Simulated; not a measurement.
## Geometry relaxation of C (part 3 of 3)

The same run, continued: C (slab, 22 atoms in the cell); DFT PBEsol, scalar-relativistic, plane waves, PAW, no spin polarisation; cutoff 420 eV, 14×2×1 k-mesh, Gaussian smearing of 0.1 eV. The structure derives from a Materials Project entry. It belongs to a series of runs on one base structure; here: (2 0 1) slab, atoms relaxed.

Geometry of the input (Å; fractional positions):
```
2.4588  0.0000  0.0000
-1.2294  17.1783  0.0000
0.0000  0.0000  26.2692
C  0.5026  0.0051  0.2855
C  0.0051  0.0102  0.3123
C  0.2564  0.5128  0.3257
C  0.7590  0.5179  0.3525
C  0.0102  0.0205  0.3659
C  0.5128  0.0256  0.3928
C  0.7641  0.5282  0.4062
C  0.2666  0.5333  0.4330
C  0.5179  0.0359  0.4464
C  0.0205  0.0410  0.4732
C  0.2718  0.5435  0.4866
C  0.7743  0.5487  0.5134
C  0.0256  0.0512  0.5268
C  0.5282  0.0563  0.5536
C  0.7795  0.5589  0.5670
C  0.2820  0.5640  0.5938
C  0.5333  0.0666  0.6072
C  0.0359  0.0717  0.6341
C  0.2871  0.5743  0.6475
C  0.7897  0.5794  0.6743
C  0.0410  0.0820  0.6877
C  0.5435  0.0871  0.7145
```

**Output, continued**
```
  k-point 0: bands = ["-22.5649", "-22.5299", "-22.1323", "-21.8817", "-21.3695", "-20.8285", "-20.3582", "-19.4496", "-19.1163", "-17.8867", "-17.7944", "-15.1866", "-14.8766", "-13.1925", "-12.4523", "-11.0942", "-10.6709", "-10.6228", "-10.1629", "-9.9498", "-9.8926", "-9.5980", "-9.5943", "-9.3499", "-9.3296", "-9.2110", "-8.9997", "-8.7935", "-8.7829", "-8.4929", "-8.2822", "-8.1138", "-7.6522", "-7.5362", "-7.4674", "-7.3610", "-7.1267", "-7.0800", "-6.7709", "-6.6045", "-6.1910", "-6.0481", "-3.0959", "-3.0436", "-2.9833", "-2.9393", "-0.6214", "-0.3821", "0.3439", "1.0002", "1.0237", "1.1420", "1.1605", "1.6901", "1.7178", "1.7743", "1.7886", "2.2965", "2.3262", "2.3915", "2.4614", "2.6673", "2.7903", "2.7940", "2.9682", "2.9691"]
  k-point 1: bands = ["-22.5649", "-22.5299", "-22.1323", "-21.8817", "-21.3695", "-20.8285", "-20.3582", "-19.4496", "-19.1163", "-17.8867", "-17.7944", "-15.1866", "-14.8766", "-13.1925", "-12.4522", "-11.0942", "-10.6709", "-10.6228", "-10.1629", "-9.9498", "-9.8926", "-9.5980", "-9.5943", "-9.3500", "-9.3296", "-9.2110", "-8.9997", "-8.7935", "-8.7829", "-8.4929", "-8.2822", "-8.1138", "-7.6522", "-7.5362", "-7.4673", "-7.3609", "-7.1267", "-7.0799", "-6.7709", "-6.6044", "-6.1910", "-6.0481", "-3.0959", "-3.0435", "-2.9832", "-2.9392", "-0.6213", "-0.3820", "0.5104", "0.5516", "1.1200", "1.1527", "1.2793", "1.7173", "1.8804", "1.8836", "1.9775", "2.0292", "2.3871", "2.4019", "2.5182", "2.5412", "2.5821", "2.6090", "2.8445", "3.0519"]
  k-point 2: bands = ["-22.4745", "-22.4395", "-22.0426", "-21.7924", "-21.2811", "-20.7412", "-20.2719", "-19.3662", "-19.0336", "-17.8094", "-17.7170", "-15.1156", "-14.8072", "-13.1364", "-12.4023", "-11.0678", "-10.5616", "-10.5134", "-10.0540", "-10.0065", "-9.9814", "-9.9248", "-9.7837", "-9.7297", "-9.5854", "-9.2216", "-9.1588", "-9.0472", "-8.8448", "-8.6750", "-8.4385", "-8.1750", "-8.0448", "-7.7486", "-7.5630", "-7.3596", "-7.1455", "-7.1204", "-7.0193", "-6.9561", "-6.0808", "-5.9382", "-3.0773", "-3.0371", "-3.0003", "-2.9653", "-0.6526", "-0.4154", "0.4685", "1.1116", "1.1196", "1.1359", "1.2842", "1.7208", "1.8006", "1.8664", "1.9111", "2.4167", "2.4272", "2.5215", "2.5882", "2.7792", "2.8808", "2.9242", "3.0160", "3.0940"]
  k-point 15: bands = ["-18.2796", "-18.2708", "-18.2486", "-18.2485", "-17.9162", "-17.9002", "-17.7183", "-17.7182", "-17.4875", "-16.7561", "-16.5220", "-16.5219", "-16.2262", "-16.0185", "-15.3842", "-15.3841", "-15.1111", "-15.0679", "-14.1658", "-14.1657", "-14.0966", "-14.0331", "-11.4394", "-11.3542", "-11.2062", "-11.2061", "-10.3790", "-10.1432", "-9.9888", "-9.9888", "-9.7512", "-5.8107", "-5.7788", "-5.7773", "-5.7772", "-5.6185", "-5.5404", "-5.4910", "-5.4909", "-5.4438", "-3.7010", "-3.6877", "-3.6847", "-3.6847", "-2.8261", "-2.8057", "-2.8056", "-2.8040", "-1.3929", "-1.2772", "-1.2769", "-1.1917", "-1.0540", "-0.7118", "-0.7116", "-0.6307", "-0.5846", "4.5881", "4.9355", "4.9357", "5.0860", "5.7176", "6.3805", "6.3910", "6.6898", "6.6913"]
--- Relaxed structure (6 steps of the walk, 6 accepted, 0 SCFs on fresh bases) ---
  F+E_penalty+E_count = -5413.55659856 eV   max|allowed force component| = 1.094e-2 eV/Å
  atoms:
    - { symbol: C, position: [0.5030219105886959, 0.006027162241537366, 0.28721308634934684] }
    - { symbol: C, position: [0.005251595794831495, 0.010499765686393462, 0.31050520213523297] }
    - { symbol: C, position: [0.2562231711465817, 0.512415074595546, 0.32745787691660105] }
    - { symbol: C, position: [0.7584888429865786, 0.5169464186112984, 0.3508155721307106] }
    - { symbol: C, position: [0.010507417327376596, 0.021087783048063267, 0.3660548745055221] }
    - { symbol: C, position: [0.5130156377181645, 0.02609049461324175, 0.3923329932116625] }
    - { symbol: C, position: [0.763820417787642, 0.5276196347487234, 0.4063585898452583] }
    - { symbol: C, position: [0.2663321004226485, 0.5326449574087031, 0.43263227256389414] }
    - { symbol: C, position: [0.5181619164358766, 0.03636852101291641, 0.446401959921927] }
    - { symbol: C, position: [0.020690997979684208, 0.04142703426691181, 0.4730251881524197] }
    - { symbol: C, position: [0.27149035292013546, 0.542958443377063, 0.48674453343905294] }
    - { symbol: C, position: [0.7740189025989731, 0.5480107794734668, 0.5133077297629833] }
    - { symbol: C, position: [0.025817413891858383, 0.0516788398536726, 0.5269399415191532] }
    - { symbol: C, position: [0.5283575138533364, 0.056758705704350466, 0.553561490842087] }
    - { symbol: C, position: [0.7791618161716594, 0.5583071702348651, 0.5674213291296316] }
    - { symbol: C, position: [0.28165864305124344, 0.5633158301272895, 0.5936964626226697] }
    - { symbol: C, position: [0.5335354124973795, 0.06711777985912276, 0.6076241031919507] }
    - { symbol: C, position: [0.03605830868002654, 0.07217218059602237, 0.6338980243989547] }
    - { symbol: C, position: [0.2870033362647361, 0.5739359286466035, 0.6492441306962324] }
    - { symbol: C, position: [0.7892654968999167, 0.578446412664647, 0.6726034664170257] }
    - { symbol: C, position: [0.04146023700937522, 0.08289285167288697, 0.689436646462527] }
    - { symbol: C, position: [0.5437293620732789, 0.08741983975667464, 0.7127245257851555] }
```

**Trajectory as extended XYZ (Å, eV, eV/Å), 6 frames, from step=1 to step=6**
```
22
Lattice="2.4588 0.0000 0.0000 -1.2294 17.1783 0.0000 0.0000 0.0000 26.2692" Properties=species:S:1:pos:R:3:forces:R:3 step=1 energy=-5413.06805
C     1.2294    0.0880    7.5000    0.0000   0.2294   1.8609
C     0.0000    0.1760    8.2043   -0.0001  -0.3410  -2.7493
C     0.0000    8.8091    8.5565    0.0000   0.2319   1.8930
C     1.2294    8.8971    9.2608    0.0000  -0.3490  -2.8222
C     0.0000    0.3519    9.6130    0.0000   0.1224   0.9718
C     1.2294    0.4399   10.3173    0.0000  -0.0257  -0.2045
C     1.2294    9.0730   10.6695    0.0000   0.1297   1.0319
C     0.0000    9.1610   11.3738    0.0000  -0.0342  -0.2718
C     1.2294    0.6159   11.7259    0.0000   0.0172   0.1366
C     0.0000    0.7039   12.4303    0.0000  -0.0080  -0.0644
C     0.0000    9.3370   12.7824    0.0000   0.0266   0.2118
C     1.2294    9.4250   13.4868    0.0000  -0.0265  -0.2118
C     0.0000    0.8799   13.8389    0.0000   0.0080   0.0644
C     1.2294    0.9678   14.5432    0.0000  -0.0172  -0.1365
C     1.2294    9.6010   14.8954    0.0000   0.0342   0.2718
C     0.0000    9.6889   15.5997    0.0000  -0.1297  -1.0320
C     1.2294    1.1438   15.9519    0.0000   0.0257   0.2045
C     0.0000    1.2318   16.6562    0.0000  -0.1224  -0.9719
C     0.0000    9.8649   17.0084    0.0000   0.3490   2.8224
C     1.2294    9.9529   17.7127    0.0000  -0.2317  -1.8932
C     0.0000    1.4078   18.0649    0.0000   0.3411   2.7499
C     1.2294    1.4958   18.7692    0.0000  -0.2295  -1.8615
22
Lattice="2.4588 0.0000 0.0000 -1.2294 17.1783 0.0000 0.0000 0.0000 26.2692" Properties=species:S:1:pos:R:3:forces:R:3 step=2 energy=-5413.32931
C     1.2294    0.0889    7.5163    0.0000   0.1704   1.2990
C     0.0000    0.1739    8.1886    0.0001  -0.2422  -1.9019
C     0.0000    8.8103    8.5728    0.0000   0.1734   1.3530
C     1.2294    8.8956    9.2444    0.0000  -0.2533  -1.9859
C     0.0000    0.3524    9.6124    0.0000   0.0991   0.7921
C     1.2294    0.4402   10.3151    0.0000  -0.0407  -0.3319
C     1.2294    9.0740   10.6690   -0.0001   0.1063   0.8501
C     0.0000    9.1616   11.3713    0.0001  -0.0492  -0.3995
C     1.2294    0.6162   11.7258    0.0000   0.0254   0.2018
C     0.0000    0.7039   12.4298    0.0000  -0.0196  -0.1601
C     0.0000    9.3374   12.7828    0.0000   0.0351   0.2830
C     1.2294    9.4250   13.4864    0.0000  -0.0355  -0.2828
C     0.0000    0.8795   13.8393    0.0000   0.0199   0.1601
C     1.2294    0.9672   14.5434    0.0000  -0.0252  -0.2021
C     1.2294    9.6008   14.8979   -0.0001   0.0488   0.3995
C     0.0000    9.6884   15.6003    0.0000  -0.1065  -0.8499
C     1.2294    1.1432   15.9540    0.0001   0.0410   0.3320
C     0.0000    1.2310   16.6567   -0.0001  -0.0991  -0.7922
C     0.0000    9.8668   17.0248    0.0001   0.2538   1.9863
C     1.2294    9.9522   17.6965    0.0000  -0.1766  -1.3539
C     0.0000    1.4095   18.0806    0.0000   0.2417   1.9016
C     1.2294    1.4946   18.7528    0.0000  -0.1670  -1.2987
22
Lattice="2.4588 0.0000 0.0000 -1.2294 17.1783 0.0000 0.0000 0.0000 26.2692" Properties=species:S:1:pos:R:3:forces:R:3 step=3 energy=-5413.48095
C     1.2294    0.1080    7.5340    0.0006  -0.0760  -0.4843
C     0.0000    0.1775    8.1310   -0.0006   0.0480   0.2247
C     0.0000    8.8027    8.6038    0.0000  -0.0869  -0.6195
C     1.2294    8.8762    9.1954    0.0000   0.0634   0.4168
C     0.0000    0.3558    9.5869   -0.0003   0.0235   0.2053
C     1.2294    0.4408   10.2737    0.0002   0.0954   0.7760
C     1.2294    9.0606   10.6545    0.0005   0.0129   0.1107
C     0.0000    9.1469   11.3389   -0.0005   0.1187   0.9685
C     1.2294    0.6204   11.7158   -0.0006  -0.0642  -0.5112
C     0.0000    0.7078   12.4140    0.0005   0.0766   0.6226
C     0.0000    9.3287   12.7875   -0.0002  -0.0892  -0.7073
C     1.2294    9.4155   13.4823    0.0002   0.0879   0.7046
C     0.0000    0.8887   13.8549   -0.0004  -0.0773  -0.6214
C     1.2294    0.9767   14.5531    0.0003   0.0643   0.5165
C     1.2294    9.5961   14.9310    0.0005  -0.1188  -0.9686
C     0.0000    9.6814   15.6154   -0.0005  -0.0128  -0.1169
C     1.2294    1.1585   15.9951   -0.0011  -0.0972  -0.7795
C    -0.0001    1.2452   16.6817    0.0012  -0.0253  -0.2024
C     0.0000    9.8621   17.0747   -0.0005  -0.0693  -0.4114
C     1.2294    9.9326   17.6667    0.0005   0.0917   0.6238
C    -0.0001    1.4285   18.1371   -0.0003  -0.0406  -0.2284
C     1.2293    1.5019   18.7337    0.0005   0.0701   0.4823
22
Lattice="2.4588 0.0000 0.0000 -1.2294 17.1783 0.0000 0.0000 0.0000 26.2692" Properties=species:S:1:pos:R:3:forces:R:3 step=4 energy=-5413.55511
C     1.2295    0.1070    7.5414   -0.0050  -0.0075   0.0032
C     0.0000    0.1810    8.1544    0.0048  -0.0019  -0.0866
C     0.0000    8.8024    8.6006   -0.0003  -0.0082  -0.0358
C     1.2294    8.8795    9.2134    0.0003   0.0011  -0.0236
C     0.0000    0.3598    9.6103    0.0004   0.0185   0.1448
C     1.2294    0.4453   10.3023   -0.0002   0.0039   0.0347
C     1.2294    9.0629   10.6701   -0.0004   0.0141   0.1122
C     0.0000    9.1497   11.3614    0.0004   0.0091   0.0812
C     1.2294    0.6219   11.7247    0.0004  -0.0017  -0.0179
C     0.0000    0.7093   12.4254   -0.0004  -0.0005  -0.0036
C     0.0000    9.3279   12.7860    0.0001  -0.0086  -0.0695
C     1.2294    9.4151   13.4843   -0.0001   0.0087   0.0686
C     0.0000    0.8869   13.8432    0.0004   0.0007   0.0039
C     1.2294    0.9750   14.5438   -0.0003   0.0020   0.0196
C     1.2294    9.5926   14.9091   -0.0003  -0.0087  -0.0803
C     0.0000    9.6787   15.6004    0.0004  -0.0144  -0.1143
C     1.2294    1.1541   15.9659    0.0009  -0.0039  -0.0364
C     0.0000    1.2414   16.6577   -0.0007  -0.0186  -0.1438
C     0.0000    9.8598   17.0573    0.0046  -0.0043   0.0257
C     1.2295    9.9351   17.6704   -0.0048   0.0115   0.0358
C     0.0000    1.4252   18.1131    0.0046   0.0060   0.0850
C     1.2295    1.5021   18.7257   -0.0048   0.0034  -0.0031
22
Lattice="2.4588 0.0000 0.0000 -1.2294 17.1783 0.0000 0.0000 0.0000 26.2692" Properties=species:S:1:pos:R:3:forces:R:3 step=5 energy=-5413.55653
C     1.2293    0.1041    7.5458    0.0106  -0.0030  -0.0032
C     0.0001    0.1804    8.1578   -0.0109   0.0016  -0.0253
C     0.0000    8.8024    8.6028    0.0004  -0.0018  -0.0022
C     1.2294    8.8801    9.2166   -0.0004  -0.0006  -0.0186
C     0.0000    0.3625    9.6156   -0.0026   0.0015   0.0420
C     1.2294    0.4482   10.3064    0.0028  -0.0029  -0.0180
C     1.2294    9.0639   10.6745    0.0010   0.0031   0.0318
C     0.0000    9.1504   11.3650   -0.0011  -0.0021  -0.0147
C     1.2294    0.6240   11.7265    0.0004   0.0023   0.0121
C     0.0000    0.7107   12.4261   -0.0003   0.0023  -0.0057
C     0.0000    9.3277   12.7862   -0.0016   0.0001   0.0127
C     1.2294    9.4143   13.4843    0.0017  -0.0013  -0.0126
C     0.0000    0.8873   13.8423   -0.0008  -0.0013   0.0055
C     1.2294    0.9747   14.5419    0.0009  -0.0019  -0.0122
C     1.2294    9.5908   14.9055    0.0034   0.0026   0.0149
C     0.0001    9.6768   15.5961   -0.0031  -0.0018  -0.0328
C     1.2294    1.1526   15.9617    0.0007   0.0027   0.0181
C     0.0000    1.2396   16.6523   -0.0005  -0.0036  -0.0412
C     0.0002    9.8594   17.0542   -0.0107  -0.0013   0.0194
C     1.2293    9.9364   17.6680    0.0103   0.0031   0.0020
C     0.0001    1.4242   18.1098   -0.0101   0.0006   0.0249
C     1.2293    1.5019   18.7217    0.0097   0.0017   0.0033
22
Lattice="2.4588 0.0000 0.0000 -1.2294 17.1783 0.0000 0.0000 0.0000 26.2692" Properties=species:S:1:pos:R:3:forces:R:3 step=6 energy=-5413.55660
C     1.2294    0.1035    7.5449   -0.0009   0.0007   0.0017
C     0.0000    0.1804    8.1567    0.0002  -0.0001   0.0109
C     0.0000    8.8024    8.6021    0.0000   0.0000  -0.0005
C     1.2294    8.8802    9.2156   -0.0001   0.0004   0.0095
C    -0.0001    0.3623    9.6160    0.0014   0.0004  -0.0063
C     1.2293    0.4482   10.3063   -0.0005  -0.0010  -0.0030
C     1.2294    9.0636   10.6747    0.0000  -0.0007  -0.0045
C     0.0000    9.1499   11.3649    0.0001  -0.0006  -0.0007
C     1.2294    0.6247   11.7266   -0.0001  -0.0003  -0.0036
C    -0.0001    0.7116   12.4260    0.0001  -0.0009  -0.0017
C     0.0000    9.3271   12.7864    0.0002   0.0001  -0.0021
C     1.2294    9.4139   13.4842   -0.0003   0.0000   0.0021
C    -0.0001    0.8878   13.8423    0.0000   0.0011   0.0017
C     1.2294    0.9750   14.5416    0.0000   0.0006   0.0038
C     1.2294    9.5907   14.9057   -0.0007   0.0007   0.0009
C     0.0000    9.6768   15.5959    0.0014   0.0001   0.0047
C     1.2293    1.1530   15.9618   -0.0004   0.0006   0.0028
C    -0.0001    1.2398   16.6520    0.0012   0.0003   0.0061
C     0.0001    9.8592   17.0551    0.0003   0.0003  -0.0097
C     1.2295    9.9367   17.6687   -0.0009  -0.0002   0.0004
C     0.0000    1.4240   18.1109    0.0000  -0.0007  -0.0107
C     1.2295    1.5017   18.7227   -0.0008  -0.0007  -0.0017
```

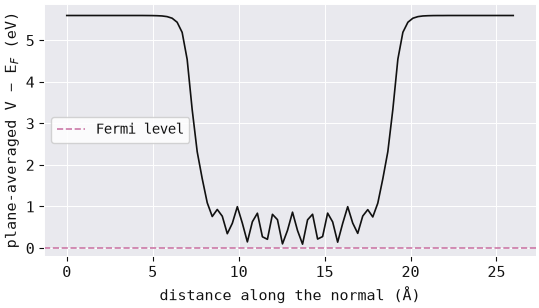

Fig. 1: Plane average of the electrostatic potential energy of an electron across the cell, from the Fermi level. The vacuum level lies 5.59 eV above the Fermi level.

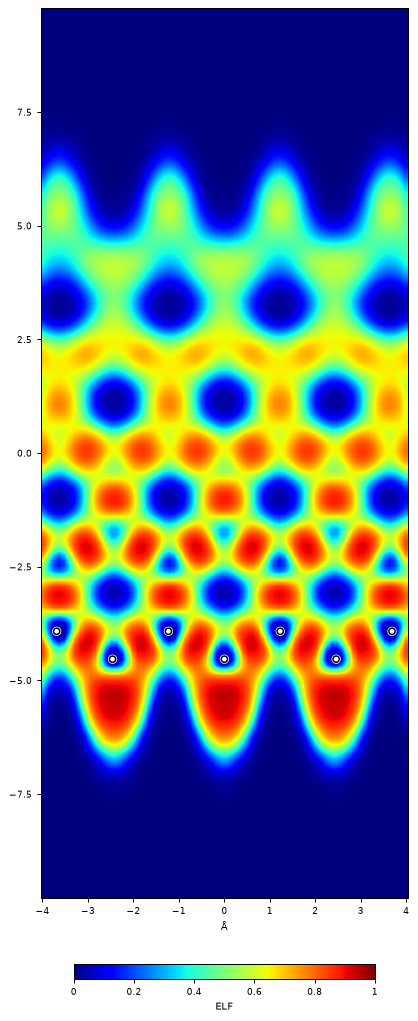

Fig. 2: Electron localisation function on the (010) plane of the calculation cell, a cut from vacuum to vacuum. Circles mark the nuclei in the plane (C). Atoms in the plane: C. C–C (1.38 Å): the ELF peaks at about 0.90 between the atoms, which marks a covalent bond. The fields are those of the smooth PAW valence density.

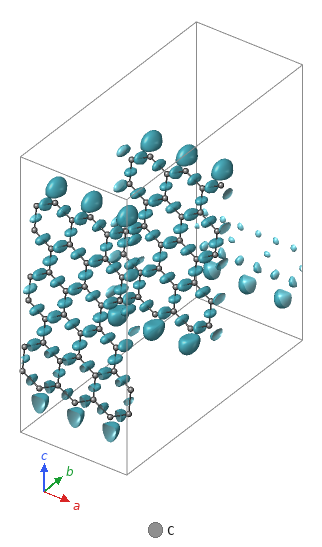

Fig. 3: Isosurface of the electron localisation function at 0.85 (cyan), seen at an oblique angle. Only the valence region is drawn (cores and ρ < 0.01 e/Å³ removed). Sticks mark near contacts. Values along some short contacts: C–C (1.42 Å): the ELF peaks at about 0.95 between the atoms, as expected for localised, shared-pair bonding.

**Results in brief**

- outcome: converged
- electrons treated: 88
- free energy: −5413.5566 eV
- work function, top face: 5.59 eV
- work function, bottom face: 5.59 eV
- Fermi energy: −3.169 eV
- gap on the k-point mesh: none (metallic)
- final volume: 1109.56 Å³
- work function (upper face): 5.59 eV
- largest force (length of the vector) at the end: 0.011 eV/Å
- wall time: 7.1 min (CPU time 14 min)
- peak memory: 1.7 GiB

**Notes**

Warnings of the run: the k-point mesh lowers the symmetry that the run can use; the exchange-correlation potential is rough where the density is thin.

Hardware: 2 threads of Intel Xeon Platinum 8488C (Sapphire Rapids). The host was shared, and the program was a development build.
